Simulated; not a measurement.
## Electronic structure of TaCu3Te4 in real space

Input

```
crystal:
  lattice:
    - [0.0, -5.8574684101, 0.0]
    - [0.0, 0.0, -5.8574684101]
    - [11.7149368202, 0.0, 0.0]
  atoms:
    - { symbol: Ta, position: [1.0, 1.0, 0.0] }
    - { symbol: Ta, position: [1.0, 1.0, 0.5] }
    - { symbol: Cu, position: [0.5, 1.0, 0.0] }
    - { symbol: Cu, position: [0.5, 1.0, 0.5] }
    - { symbol: Cu, position: [1.0, 1.0, 0.25] }
    - { symbol: Cu, position: [1.0, 1.0, 0.75] }
    - { symbol: Cu, position: [1.0, 0.5, 0.0] }
    - { symbol: Cu, position: [1.0, 0.5, 0.5] }
    - { symbol: Te, position: [0.2609804601, 0.2609804601, 0.13049023] }
    - { symbol: Te, position: [0.2609804601, 0.2609804601, 0.63049023] }
    - { symbol: Te, position: [0.7390195399, 0.7390195399, 0.13049023] }
    - { symbol: Te, position: [0.7390195399, 0.7390195399, 0.63049023] }
    - { symbol: Te, position: [0.7390195399, 0.2609804601, 0.36950977] }
    - { symbol: Te, position: [0.7390195399, 0.2609804601, 0.86950977] }
    - { symbol: Te, position: [0.2609804601, 0.7390195399, 0.36950977] }
    - { symbol: Te, position: [0.2609804601, 0.7390195399, 0.86950977] }
basis:
  ecutwfc: 420
kpoints:
  mp_grid: { grid: [5, 5, 3] }
hamiltonian:
  xc: pbesol
scf:
  occupations: { method: gaussian, width: 0.05 }
output:
  forces: true
  stress: true
  eigenvalues: true
  write_density: true
  write_potential: true
  elf: true
  volumetric_format: npy
```

Launched as:

```sh
dft run input.yaml --threads 2 --pin off --max-ram 5120MiB --backend cpu --events-out ev --progress --plain --runs-dir out
```

Space group P-43m; a structure from a database of computed crystals, not necessarily the ambient phase; computed without spin polarisation.

Theory: DFT PBEsol, scalar-relativistic, plane waves, PAW.

The density is the valence pseudo-density of a PAW calculation; it isn't the true density close to the nuclei.

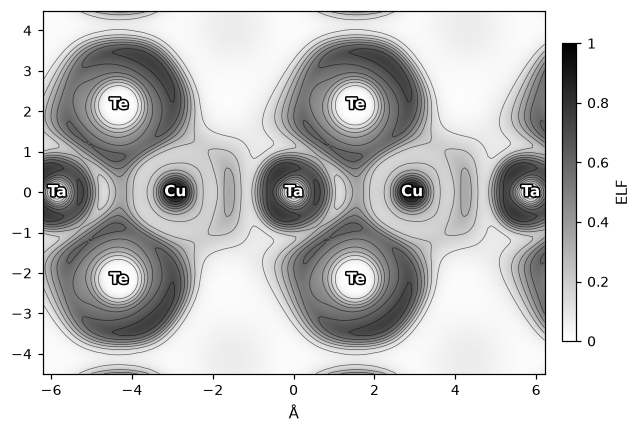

Figure 1. ELF on the (11̄0) plane of the calculation cell.

**Describe what can be read from this map.**

The section cuts through Ta, Cu and Te sites.
Cu–Te (2.58 Å): the ELF is about 0.50 at the midpoint.
Ta–Te (2.65 Å): the ELF is about 0.55 at the midpoint.
The features right at Ta and Cu lie inside the PAW spheres, where the map follows smoothed inner orbitals and isn't to be read closely.

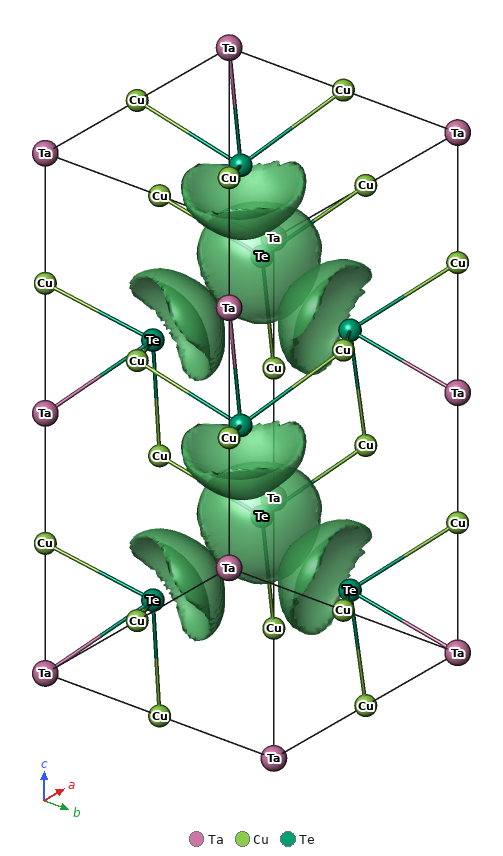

Figure 2. Isosurface of the electron localisation function at 0.65 (green), seen at an oblique angle. Core shells and regions of very low density are left out. Sticks mark near contacts.

**What do the ELF domains correspond to?**

At this value the surface marks out eight lobes on Te, pointing away from the bonds (lone pairs), counted in one cell of 16 atoms. Regions shared between cells count once.

**Metal or insulator at this level of theory?**

It is gapped, with a Kohn–Sham gap of 1.2 eV on the k-point mesh, an upper bound to the gap of this method.

Time and hardware: the PBEsol single point behind this (16 atoms in its input) took 64 s on 2 threads of Arm Neoverse V2, with a peak memory of 1.3 GiB. The host was shared, and the program was a development build.
